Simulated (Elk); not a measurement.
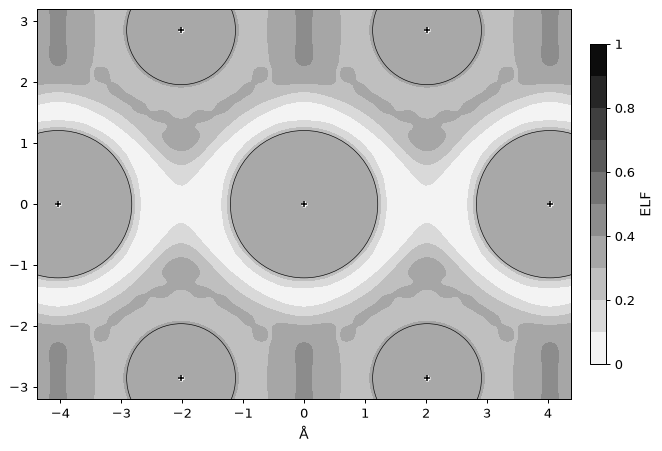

The ELF on a plane through atoms (crosses mark nuclei in the plane; grey discs cover the cores).

These are results of DFT, PBE, all-electron APW+lo, Dirac cores, scalar-relativistic bands (Elk), not measurements.

Candidates:
A. Rh, a = 3.80 Å, b = 3.80 Å, c = 3.80 Å, α = 90.00°, β = 90.00°, γ = 90.00°. Space group Fm-3m; computed without spin polarisation.
B. SrCd, a = 4.04 Å, b = 4.04 Å, c = 4.04 Å, α = 90.00°, β = 90.00°, γ = 90.00°. Space group Pm-3m; a cell that goes back to a database of computed crystals (as listed there, or changed since), not necessarily the ambient phase.

Which candidate gave the map?

Answer. Candidate B: SrCd on the (101̄) plane of the conventional cell, which holds Sr and Cd. Sr–Cd (3.49 Å): the ELF is about 0.15 at the midpoint (no localised pair shows between them).

Run times: of two timed runs behind this, the shorter needed 48 s of wall time and the longer 58 s, on one thread of Arm Neoverse N1 or Arm Neoverse V2. Launch command: `OMP_NUM_THREADS=1 elk`. The hosts were shared with other jobs, which can slow a run.
